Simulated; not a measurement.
# Geometry relaxation of C4HSi4 (part 4 of 5)

Continued. System: C4HSi4 (slab, 9 atoms in the cell). Method: DFT PBEsol, scalar-relativistic, plane waves, PAW, spin-polarised; cutoff 420 eV, 9×9×1 k-mesh, Gaussian smearing of 0.05 eV, collinear spins. The structure derives from an entry of the Crystallography Open Database. The input holds or restrains some coordinates. It belongs to a series of runs on one base structure; here: H put at a bridge Si-Si site.

Geometry of the input (Å; fractional positions):
```
3.0806  0.0000  0.0000
0.0000  3.0806  0.0000
0.0000  0.0000  26.6241
C  0.0000  0.5000  0.3193
Si 0.5000  0.5000  0.3602
C  0.5000  0.0000  0.4011
Si 0.0000  0.0000  0.4420
C  0.0000  0.5000  0.4831
Si 0.5000  0.5000  0.5238
C  0.5000  0.0000  0.5646
Si 0.0000  0.0000  0.6062
H  0.0000  0.5000  0.5701
```

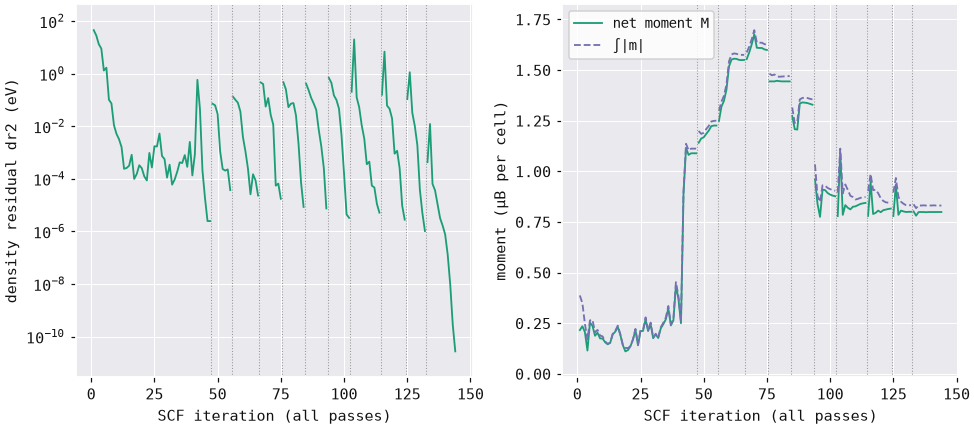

*Convergence of the self-consistent field: density residual dr2 and magnetic moment against the SCF iteration. The dotted lines part the SCF passes of the relaxation: geometry steps, rejected trials and re-solves on a re-selected basis.*

The 11 passes take 8 to 47 iterations each, 144 in all. The net moment goes from 0.2 to 0.8 μB per cell, with excursions between 0.1 and 1.7 on the way.

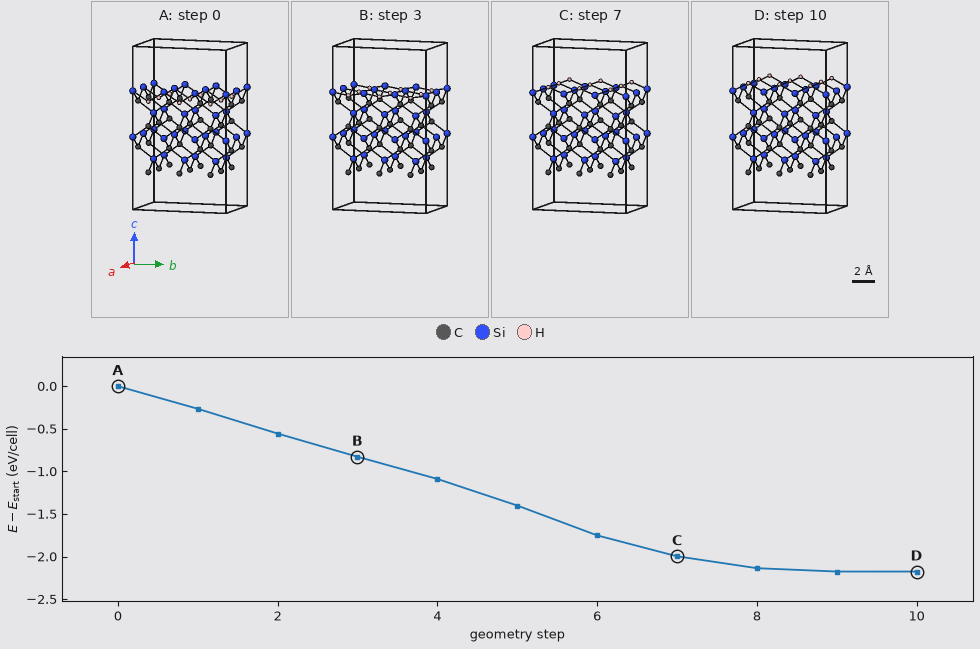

*Frames of the restrained relaxation (ball-and-stick view of the 2 × 3 repeat of the cell, with the vacuum cut short, seen slightly off an axis) above the curves, on which the letters mark them (the first geometry is step 0 here and step 1 in the log).*

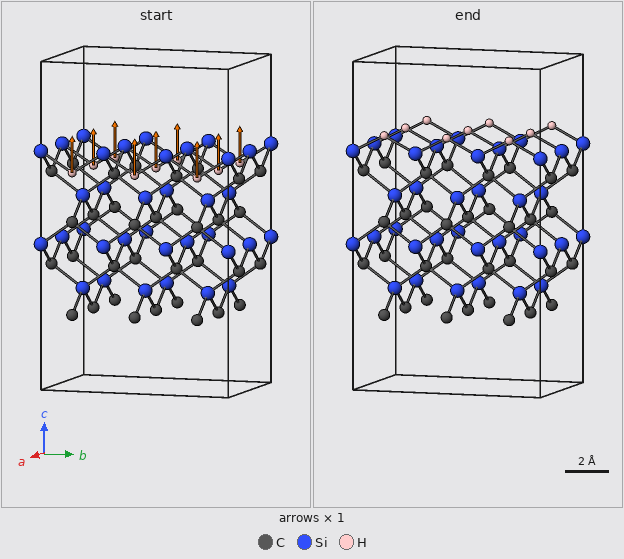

*Before (left) and after (right) the restrained relaxation, at one scale (ball-and-stick view of the 2 × 3 repeat of the cell, with the vacuum cut short, seen slightly off an axis). The orange arrows give the displacements, at true length.*

The atom that moves furthest is H9 (1.75 Å). By element the largest moves are H 1.75 Å, C 0.03 Å, Si 0.01 Å. The cell stays as it was. Distances before and after: Si8–H9 1.815 → 1.729 Å, Si6–C7 1.883 → 1.904 Å, C7–Si8 1.898 → 1.883 Å, C5–Si6 1.884 → 1.872 Å. Among the angles that change: C7–Si8–H9 72.0° → 105.1°, H9–Si8–H9 116.1° → 126.0°, Si8–H9–Si8 116.1° → 126.0°. The energy falls by 2.176 eV per cell of the calculation in 10 geometry steps. Largest force component left free by the constraints: 1.4 eV/Å at the start, 0.017 eV/Å at the end. (Atoms are counted from 1 in the order of the input.)

```
WARN: The output density's exchange-correlation potential varies sharply where the density is thin. Do not read a vacuum level from v_tot or v_xc, or from such a field of the output density. On a cell that repeats whose density bears no net charge and no dipole along the vacuum's axis use v_es (v_loc + v_h of the components); under efield.dipole_correction with no amplitude use v_es + v_field, which holds any external_charges[].barrier, or the levels of the report's work_function block, which leave it out; under a non-zero efield.amplitude the vacuum is tilted and has no level; on a cell that repeats and bears such a dipole with no correction it is tilted too, and efield.dipole_correction with no amplitude gives each side of its ramp a level where efield: is served; in a cell that repeats whose density bears a net charge (total_charge, or a fill off its count) it is curved and has none; of a slab under crystal.periodic whose density bears no net charge use v_es, which has a level on each side, short of where the two are joined; of another it falls or rises all the way out and has none; of a slab beside external_charges read slab_vacuum_level instead, which it has where they leave it neutral. The grid or the basis barely resolves most such structure, and the values can differ between equally converged runs; as a rule a tighter scf.convergence.dr2_threshold does not remove it. Where the density itself ripples (under the LDA too) a higher basis.ecutwfc lessens it. The files hold the spikes' plane waves up to the density's cutoff. Files: v_tot_of_output_density and the like, and their columns of v_z.tsv (output.write_potential); v_xc_of_output_density and the like, and their columns of v_comp_z.tsv (output.write_potential_components). Measured: with its Gaussian average of σ = 0.25 Å subtracted twice, the exchange-correlation potential is over 0.1 eV at 314 of the grid points where the equally averaged density (valence and model cores) is under 1e-3 e/Å³, and 0.448 eV at the most among them, at an averaged density of 6.8e-8 e/Å³. The input density's (outcome.potential() and, of a run that writes arrays, v_tot and v_xc) is over 0.1 eV, so measured, at 335 points of its own thin density, 0.799 eV at the most. See output.write_potential in the manual, Limitations
SCF converged after 12 iterations
Stability not checked: this state was not tested for a lower state beside it, because the mixer in use, unlike msr1, does not test its closes by its own steps (another_mixer; see scf.mixing.algorithm and scf.lower_state_search)
Magnetization: 0.7987 μB (16.8993 up, 16.1007 down)
Absolute magnetization: 0.8320 μB (∫|ρ↑−ρ↓|, with the PAW one-centre terms)
Spin contamination: 0.0277 ħ² per cell (⟨S²⟩ above its minimum at these occupations)
Per-site moments (μB) at R_I (Å): [(0.3890454446286823, 0.7781758736129973), (0.016015474860643194, 0.7781758736129973), (0.04656096699752012, 0.7781758742470704), (0.005870156494962552, 0.7781758742470704), (0.0044749956707960436, 0.7721469314371142), (0.000336928882857611, 0.7721469314371142), (0.0009098328255262474, 0.7768088024954882), (0.0005507467906095864, 0.7130619324999992), (-0.00022055168856710428, 0.7130619324999992)]
Free energy (F): -3484.795854 eV
Harris-Foulkes:  -3484.795854 eV  (|F-HF|=8.19e-12)
Internal energy: -3484.794342 eV  (E = F + TS)
E sigma→0 (E₀):  -3484.795098 eV
Entropy (-TS):   -0.001512 eV (-0.168 meV/atom)
Fermi energy:    0.043809 eV
Dipole field:    D = 0.112167 V/Å  (p = 0.156623 e·Å, saw-weighted, corrected)
Work function:   Φ+ = 3.7397 eV   Φ− = 6.7260 eV
Levels:          The Fermi level and band energies are counted from a zero that moves with the ramp; work functions are not
--- Per-component energies (eV) ---
  E_band       = -218.729197
  E_kinetic    = 539.038497
  E_local      = -20363.961701  (includes V_loc(G=0)·N_el)
  E_nonlocal   = 210.710171
  E_hartree    = 9935.933868
  E_xc         = -421.185682
  E_vxc        = -439.871934  (∫ρ·V_xc dr)
  E_paw        = -2376.346660  (= ΣΔE_a)
  E_vpaw       = -36.009290  (= ΣTr[D̂ρ^β])
  E_aug_tail   = -0.001040  (compensation charges beyond the density's cutoff)
  E_efield     = 0.008784  (sawtooth field / dipole correction)
  E_vefield    = -0.501668  (∫n·V_field dr)
  E_ewald      = 8990.798777
  E_core_change = 0.210645  (= ΣΔE_core)
  E_smearing   = -0.001512  (= −TS)
  E_closure    = -0.000000  (closes the sum)
  Σ components = -3484.795854   (vs F -3484.795854, Δ=0.00e0)
--- Forces (eV/Å), atoms counted from 1 ---
  atom   1  C      0.00000000     0.00000000     2.12108360
  atom   2  Si     0.00000000     0.00000000    -2.46416138
  atom   3  C      0.00000000     0.00000000     0.76334349
  atom   4  Si     0.00000000     0.00000000    -0.42207647
  atom   5  C      0.00000000     0.00000000     0.00517380
  atom   6  Si     0.00000000     0.00000000     0.00434885
  atom   7  C      0.00000000     0.00000000    -0.01710358
  atom   8  Si     0.00000000     0.00000000     0.01195573
  atom   9  H      0.00000000     0.00000000    -0.00256160
  max |Σ_I F_I| component: 2.43e-6 eV/Å
--- Band table (eV; the first three rows and the last of 50) ---
  k-point 0 ↑: bands = ["-16.3476", "-15.1953", "-13.6184", "-11.2237", "-9.5240", "-6.6788", "-4.4131", "-4.2651", "-4.1478", "-3.3080", "-3.1792", "-2.5967", "-2.2469", "-1.9543", "-1.0335", "-0.7428", "0.4100", "1.2800", "1.7074", "3.0599", "3.4705", "3.8774", "4.1462", "4.5308", "5.1316", "5.3756"]
  k-point 1 ↑: bands = ["-16.1893", "-15.0452", "-13.4903", "-11.1500", "-9.4001", "-6.8062", "-5.0784", "-4.6735", "-4.1542", "-3.7838", "-3.2171", "-2.8742", "-2.2536", "-2.1973", "-1.0015", "-0.7372", "0.7186", "0.9256", "1.8632", "3.2562", "3.4720", "4.2237", "4.2626", "4.8662", "5.4637", "5.9120"]
  k-point 2 ↑: bands = ["-15.7213", "-14.6073", "-13.1403", "-11.0240", "-9.0619", "-7.5994", "-6.4367", "-5.3628", "-4.9082", "-3.8376", "-3.1699", "-2.9702", "-2.9562", "-2.0832", "-1.0905", "-0.7420", "0.0843", "0.3812", "2.1998", "3.2722", "4.0477", "4.7962", "5.4955", "5.6449", "6.1275", "6.3173"]
  k-point 24 ↓: bands = ["-12.0770", "-11.6831", "-11.1693", "-8.9799", "-8.7985", "-8.4123", "-8.0757", "-7.3274", "-6.5893", "-5.9338", "-5.6177", "-5.0303", "-4.9434", "-4.4221", "-3.6358", "-1.4547", "-0.7096", "-0.2691", "1.2230", "1.3930", "3.0996", "3.4977", "4.2295", "5.0846", "5.6131", "6.0342"]
--- Relaxed structure (11 steps of the walk, 11 accepted, 0 SCFs on fresh bases) ---
  F+E_penalty+E_count = -3484.79585378 eV   max|allowed force component| = 1.710e-2 eV/Å
  atoms:
    - { symbol: C, position: [0.0, 0.5, 0.3192590629] }
    - { symbol: Si, position: [0.5, 0.5, 0.3601679335] }
    - { symbol: C, position: [0.5, 0.0, 0.40107680419999997] }
    - { symbol: Si, position: [0.0, 0.0, 0.4419856749] }
    - { symbol: C, position: [0.0, 0.5, 0.4837235496588723] }
    - { symbol: Si, position: [0.5, 0.5, 0.5236740493754974] }
    - { symbol: C, position: [0.5, 0.0, 0.565721654186815] }
    - { symbol: Si, position: [0.0, 0.0, 0.6064145423613446] }
    - { symbol: H, position: [0.0, 0.5, 0.6358846631554048] }
--- Löwdin populations: 9 sites ---
  site symbol       q [e]    m [muB]
     0      C      4.4303     0.7181
     1     Si      2.9976    -0.0185
     2      C      4.9423     0.0730
     3     Si      2.9693     0.0086
     4      C      4.9590     0.0059
     5     Si      2.9641    -0.0002
     6      C      4.9328     0.0014
     7     Si      3.3918     0.0030
     8      H      1.0318    -0.0007
  spilling = 0.011550 (of n_electrons = 33.000000)
```

File populations.tsv
```
# site	symbol	l	j	q_up	q_dn
# orbitals = lowdin
# n_electrons = 33.000000
# spilling = 0.011550
0	C	0_2S	-	0.760157	0.660176
0	C	1_2P	-	1.814049	1.195959
1	Si	0_3S	-	0.454629	0.458605
1	Si	1_3P	-	1.034961	1.049439
2	C	0_2S	-	0.592794	0.584320
2	C	1_2P	-	1.914818	1.850338
3	Si	0_3S	-	0.459410	0.456442
3	Si	1_3P	-	1.029520	1.023896
4	C	0_2S	-	0.578892	0.580258
4	C	1_2P	-	1.903534	1.896279
5	Si	0_3S	-	0.455752	0.455476
5	Si	1_3P	-	1.026164	1.026682
6	C	0_2S	-	0.585075	0.584963
6	C	1_2P	-	1.881995	1.880755
7	Si	0_3S	-	0.589501	0.588915
7	Si	1_3P	-	1.107865	1.105475
8	H	0_1S	-	0.515536	0.516220
```

Trajectory as extended XYZ (Å, eV, eV/Å), 11 frames, from step=1 to step=11
```
9
Lattice="3.0806 0.0000 0.0000 0.0000 3.0806 0.0000 0.0000 0.0000 26.6241" Properties=species:S:1:pos:R:3:forces:R:3 step=1 energy=-3482.61962
C     0.0000    1.5403    8.5000    0.0000   0.0000   2.0184
Si    1.5403    1.5403    9.5892    0.0000   0.0000  -2.2383
C     1.5403    0.0000   10.6783    0.0000   0.0000   0.3051
Si    0.0000    0.0000   11.7675    0.0000   0.0000   0.0447
C     0.0000    1.5403   12.8618    0.0000   0.0000  -0.4467
Si    1.5403    1.5403   13.9470    0.0000   0.0000  -0.1918
C     1.5403    0.0000   15.0307    0.0000   0.0000  -0.6790
Si    0.0000    0.0000   16.1396    0.0000   0.0000  -0.1919
H     0.0000    1.5403   15.1796    0.0000   0.0000   1.3794
9
Lattice="3.0806 0.0000 0.0000 0.0000 3.0806 0.0000 0.0000 0.0000 26.6241" Properties=species:S:1:pos:R:3:forces:R:3 step=2 energy=-3482.88499
C     0.0000    1.5403    8.5000    0.0000   0.0000   1.9995
Si    1.5403    1.5403    9.5892    0.0000   0.0000  -2.2138
C     1.5403    0.0000   10.6783    0.0000   0.0000   0.2522
Si    0.0000    0.0000   11.7675    0.0000   0.0000  -0.0530
C     0.0000    1.5403   12.8508    0.0000   0.0000  -0.1296
Si    1.5403    1.5403   13.9409    0.0000   0.0000  -0.1116
C     1.5403    0.0000   15.0191    0.0000   0.0000  -0.4911
Si    0.0000    0.0000   16.1484    0.0000   0.0000  -0.4935
H     0.0000    1.5403   15.3753    0.0000   0.0000   1.2417
9
Lattice="3.0806 0.0000 0.0000 0.0000 3.0806 0.0000 0.0000 0.0000 26.6241" Properties=species:S:1:pos:R:3:forces:R:3 step=3 energy=-3483.17595
C     0.0000    1.5403    8.5000    0.0000   0.0000   1.9804
Si    1.5403    1.5403    9.5892    0.0000   0.0000  -2.1893
C     1.5403    0.0000   10.6783    0.0000   0.0000   0.2313
Si    0.0000    0.0000   11.7675    0.0000   0.0000  -0.2802
C     0.0000    1.5403   12.8390    0.0000   0.0000  -0.1070
Si    1.5403    1.5403   13.9155    0.0000   0.0000  -0.1556
C     1.5403    0.0000   14.9642    0.0000   0.0000   0.0394
Si    0.0000    0.0000   16.0882    0.0000   0.0000  -0.7191
H     0.0000    1.5403   15.5703    0.0000   0.0000   1.2015
9
Lattice="3.0806 0.0000 0.0000 0.0000 3.0806 0.0000 0.0000 0.0000 26.6241" Properties=species:S:1:pos:R:3:forces:R:3 step=4 energy=-3483.44800
C     0.0000    1.5403    8.5000    0.0000   0.0000   2.0082
Si    1.5403    1.5403    9.5892    0.0000   0.0000  -2.2401
C     1.5403    0.0000   10.6783    0.0000   0.0000   0.3051
Si    0.0000    0.0000   11.7675    0.0000   0.0000  -0.5579
C     0.0000    1.5403   12.8305    0.0000   0.0000   0.0893
Si    1.5403    1.5403   13.9007    0.0000   0.0000  -0.2793
C     1.5403    0.0000   14.9417    0.0000   0.0000   0.0466
Si    0.0000    0.0000   16.0189    0.0000   0.0000  -0.4964
H     0.0000    1.5403   15.7653    0.0000   0.0000   1.1229
9
Lattice="3.0806 0.0000 0.0000 0.0000 3.0806 0.0000 0.0000 0.0000 26.6241" Properties=species:S:1:pos:R:3:forces:R:3 step=5 energy=-3483.70875
C     0.0000    1.5403    8.5000    0.0000   0.0000   2.0364
Si    1.5403    1.5403    9.5892    0.0000   0.0000  -2.3012
C     1.5403    0.0000   10.6783    0.0000   0.0000   0.3957
Si    0.0000    0.0000   11.7675    0.0000   0.0000  -0.6523
C     0.0000    1.5403   12.8365    0.0000   0.0000  -0.2530
Si    1.5403    1.5403   13.8800    0.0000   0.0000  -0.0104
C     1.5403    0.0000   14.9317    0.0000   0.0000  -0.2588
Si    0.0000    0.0000   15.9730    0.0000   0.0000  -0.3541
H     0.0000    1.5403   15.9603    0.0000   0.0000   1.3977
9
Lattice="3.0806 0.0000 0.0000 0.0000 3.0806 0.0000 0.0000 0.0000 26.6241" Properties=species:S:1:pos:R:3:forces:R:3 step=6 energy=-3484.02073
C     0.0000    1.5403    8.5000    0.0000   0.0000   2.0441
Si    1.5403    1.5403    9.5892    0.0000   0.0000  -2.3165
C     1.5403    0.0000   10.6783    0.0000   0.0000   0.4398
Si    0.0000    0.0000   11.7675    0.0000   0.0000  -0.8998
C     0.0000    1.5403   12.8280    0.0000   0.0000  -0.1186
Si    1.5403    1.5403   13.8672    0.0000   0.0000  -0.1708
C     1.5403    0.0000   14.9167    0.0000   0.0000  -0.2193
Si    0.0000    0.0000   15.9451    0.0000   0.0000  -0.3684
H     0.0000    1.5403   16.1552    0.0000   0.0000   1.6087
9
Lattice="3.0806 0.0000 0.0000 0.0000 3.0806 0.0000 0.0000 0.0000 26.6241" Properties=species:S:1:pos:R:3:forces:R:3 step=7 energy=-3484.37086
C     0.0000    1.5403    8.5000    0.0000   0.0000   2.0629
Si    1.5403    1.5403    9.5892    0.0000   0.0000  -2.3559
C     1.5403    0.0000   10.6783    0.0000   0.0000   0.5254
Si    0.0000    0.0000   11.7675    0.0000   0.0000  -1.1354
C     0.0000    1.5403   12.8246    0.0000   0.0000  -0.1540
Si    1.5403    1.5403   13.8496    0.0000   0.0000  -0.2266
C     1.5403    0.0000   14.9015    0.0000   0.0000  -0.3997
Si    0.0000    0.0000   15.9136    0.0000   0.0000   0.1900
H     0.0000    1.5403   16.3528    0.0000   0.0000   1.4936
9
Lattice="3.0806 0.0000 0.0000 0.0000 3.0806 0.0000 0.0000 0.0000 26.6241" Properties=species:S:1:pos:R:3:forces:R:3 step=8 energy=-3484.61645
C     0.0000    1.5403    8.5000    0.0000   0.0000   2.0847
Si    1.5403    1.5403    9.5892    0.0000   0.0000  -2.3944
C     1.5403    0.0000   10.6783    0.0000   0.0000   0.5889
Si    0.0000    0.0000   11.7675    0.0000   0.0000  -1.1363
C     0.0000    1.5403   12.8295    0.0000   0.0000  -0.0217
Si    1.5403    1.5403   13.8608    0.0000   0.0000  -0.2143
C     1.5403    0.0000   14.9190    0.0000   0.0000   0.0931
Si    0.0000    0.0000   15.9649    0.0000   0.0000   0.0784
H     0.0000    1.5403   16.5528    0.0000   0.0000   0.9237
```

Time and hardware: the PBEsol relaxation behind this (9 atoms in its input) needed 3.7 min of wall time on 2 threads of Intel Xeon 6975P-C (Granite Rapids), with a peak memory of 0.98 GiB. Command: `dft run input.yaml --threads 2 --pin off --max-ram 5120MiB --backend cpu --events-out ev --progress --plain --runs-dir out`. The host was shared, so the time is rough. The program was a development build.
